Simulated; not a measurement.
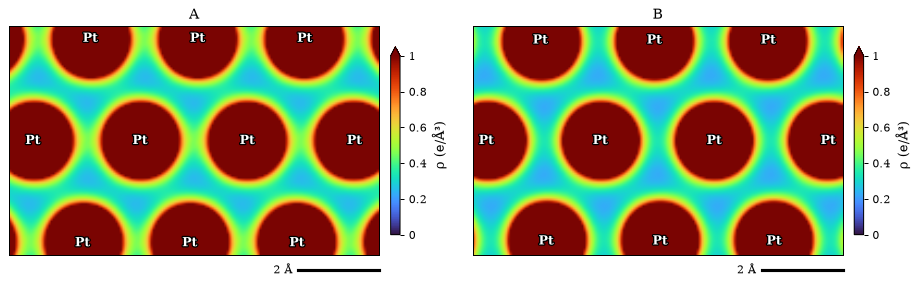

Pt. The valence electron density of two cells that differ in size and shape, on the (010) plane of each (indices in the axes of the calculation cell), at one length scale and on one colour scale; one has 15.2 and the other 16.4 Å³ an atom.

Method: DFT LDA, scalar-relativistic, plane waves, PAW.

**Which is the denser cell? Describe the effect of the change.**

Panel A is the smaller cell, by 7 % in volume. From the larger cell to the smaller, the shortest Pt–Pt contact goes from 2.83 to 2.66 Å, and the density at its midpoint from 0.34 to 0.45 e/Å³; the pressure goes from −24 to −6 GPa.

Of two timed runs behind this (LDA single point), the shorter needed 6 s of wall time and the longer 6.9 s, on one thread of AMD EPYC 9R45 (Zen 5). The hosts were shared with other jobs. The program was a development build.
